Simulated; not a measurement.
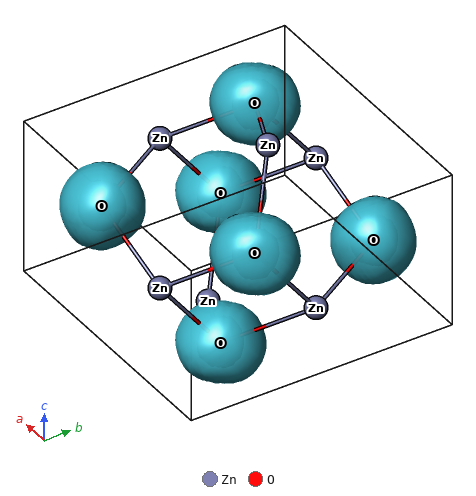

ZnO. Isosurface of the electron localisation function at 0.75 (cyan), seen at an oblique angle. Only the valence region is drawn (cores and ρ < 0.01 e/Å³ removed). Sticks mark near contacts.

Space group P4₂/mnm; a cell that goes back to a database of computed crystals (as listed there, or changed since), not necessarily the ambient phase.

Theory: DFT LDA, scalar-relativistic, plane waves, PAW.

In a PAW calculation such maps are meaningful between the atoms, not at the nuclei.

> Where are the electrons localised?

At this value the surface marks out four regions wrapped around O (the valence shell of each), counted in one cell of 8 atoms. Any copies at cell faces, edges or corners count once.

Values along some short contacts:
Zn–O (1.91 Å): the ELF peaks at about 0.85 in the valence shell of O, 0.6 Å from its nucleus, and is about 0.30 at the midpoint (no localised pair shows between them). Zn–O (1.98 Å): the ELF peaks at about 0.85 in the valence shell of O, 0.6 Å from its nucleus, and is about 0.25 at the midpoint (no localised pair shows between them).

> Does the calculation give a band gap?

It is gapped, with a Kohn–Sham gap of 0.78 eV on the k-point mesh (the band edges may lie off the mesh, which would make the gap smaller).

The LDA cell relaxation behind this (8 atoms in its input) needed 2.6 min of wall time on 2 threads of Intel Xeon at 2.5 GHz (Skylake/Cascade Lake), with a peak memory of 0.51 GiB. Launch command: `dft run input.yaml --threads 2 --pin off --max-ram 7168MiB --backend cpu --events-out ev --progress --plain --runs-dir out`. The host was shared with other jobs. The program was a development build.
